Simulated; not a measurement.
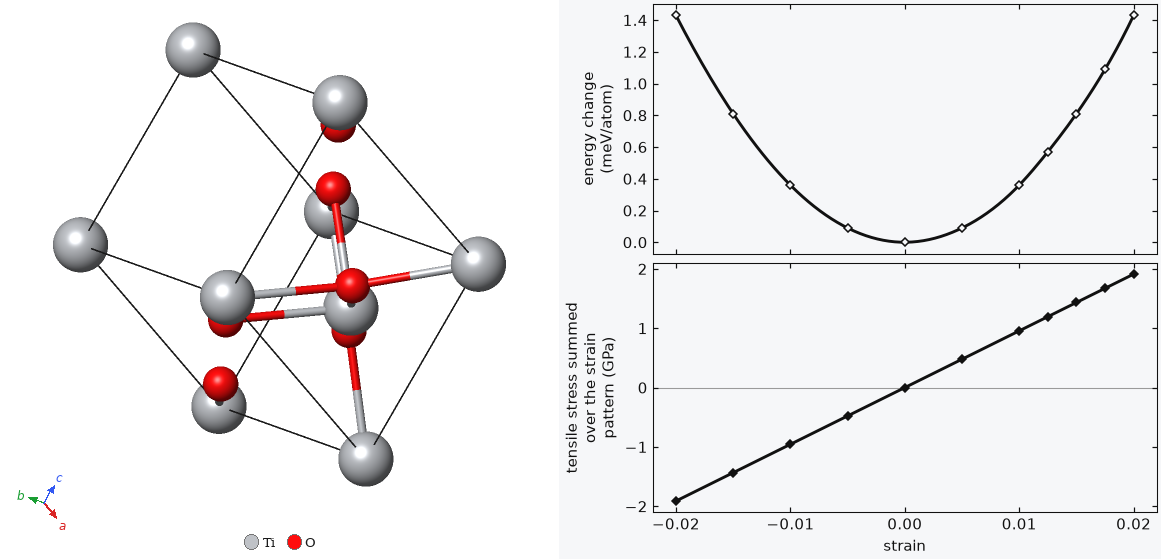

How it was computed, with an electronic-structure code: homogeneous strain of a crystal along one Voigt pattern with engineering shear, fractional coordinates fixed, by plane-wave density functional theory with PAW datasets, free energies less that of the undisturbed cell; scalar-relativistic. Level: PBE+U, no spin polarisation.

```csv
setting,value
wave cutoff,420 eV
k mesh,8×8×8
occupations,Gaussian
smearing width,0.05 eV
k shift,"(0, 0, 0) (mesh steps)"
start,relaxed
strain pattern,"(0, 0, 0, 1, 0, 0) (xx yy zz yz xz xy with engineering shear)"
```

Starting cell:
```xyz
6
Lattice="-1.9089 1.9089 4.8884 1.9089 -1.9089 4.8884 1.9089 1.9089 -4.8884" Properties=species:S:1:pos:R:3 pbc="T T T"
Ti    0.0000    0.0000    0.0000
Ti    0.0000    1.9089    2.4442
O     0.0000    0.0000    2.0069
O     0.0000    1.9089    4.4511
O     0.0000    1.9089    0.4372
O     0.0000    0.0000    7.7698
```

Energy change and tensile stress summed over the strain pattern against strain for TiO₂, space group I4_1/amd (No. 141). The cell is drawn beside the plot.

The points at strain −0.015, −0.005, 0.01 and 0.02 follow from computed ones by symmetry.

The energy change is 1.43 meV/atom at strain −0.0200 and 1.43 meV/atom at 0.0200; the lowest computed point is at strain 0.0000 (0.00 meV/atom), and no other minimum shows. The tensile stress summed over the strain pattern rises from −1.912 GPa at strain −0.0200 to 1.912 GPa at 0.0200, and changes sign near 0.0000. The slope of stress against strain at the start, which at zero pressure is the clamped-ion constant C44, is 95.6 GPa. The tensile stress at start is 0 GPa.

Timing: 7 of the runs behind this (PBE+U single point; inputs of 6 atoms) took 9.7 to 25 s of wall time each (median 25 s), on one thread of Arm Neoverse V2. Launch command: `dft run input.yaml --threads 1 --pin off --max-ram 2560MiB --backend cpu --events-out ev --progress --plain --runs-dir out`. The hosts were shared, and the program was a development build.
